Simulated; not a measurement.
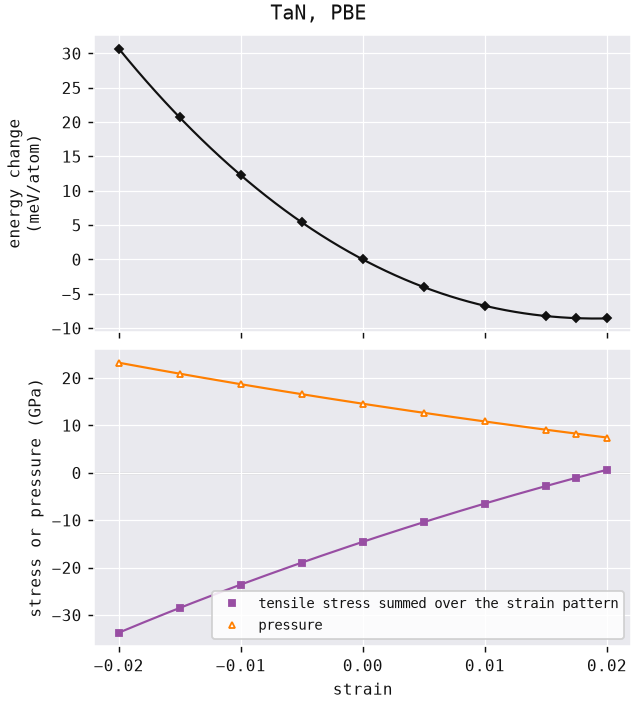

The plot gives the computed energy change, tensile stress summed over the strain pattern and pressure against strain for TaN, space group Fm-3m (No. 225).

Cell as given: a = 3.082 Å, b = 3.082 Å, c = 3.082 Å, α = 60.00°, β = 60.00°, γ = 60.00°; 2 atoms.

How it was computed, with an electronic-structure code: homogeneous strain of a crystal along one Voigt pattern with engineering shear, fractional coordinates fixed, by plane-wave density functional theory with PAW datasets, free energies less that of the undisturbed cell, pressure positive in compression; scalar-relativistic. Level: PBE, no spin polarisation.

| setting | value |
| --- | --- |
| wave cutoff | 420 eV |
| k mesh | 18×18×18 |
| occupations | Gaussian |
| smearing width | 0.15 eV |
| k shift | (0, 0, 0) (mesh steps) |
| start | as given |
| strain pattern | (0, 1, 0, 0, 0, 0) (xx yy zz yz xz xy with engineering shear) |

Tabulate the plotted points.

```csv
strain,energy change (meV/atom),tensile stress summed over the strain pattern (GPa),pressure (GPa)
-0.0200,30.71,-33.7,23.2
-0.0150,20.67,-28.5,20.9
-0.0100,12.27,-23.6,18.7
-0.0050,5.40,-18.9,16.6
0.0000,0.00,-14.6,14.6
0.0050,-4.03,-10.4,12.6
0.0100,-6.75,-6.5,10.8
0.0150,-8.24,-2.8,9.1
0.0175,-8.55,-1.1,8.3
0.0200,-8.59,0.6,7.4
```

Caveats: reference crystal is not relaxed.

Run times: 10 of the runs behind this (PBE single point; inputs of 2 atoms) took 4.3 to 6.2 s of wall time each (median 4.7 s), on one thread of Intel Xeon 6975P-C (Granite Rapids) or Intel Xeon Platinum 8488C (Sapphire Rapids). Launch command: `dft run input.yaml --threads 1 --pin off --max-ram 2560MiB --backend cpu --events-out ev --progress --plain --runs-dir out`. The hosts were shared, so the times are rough. The program was a development build.
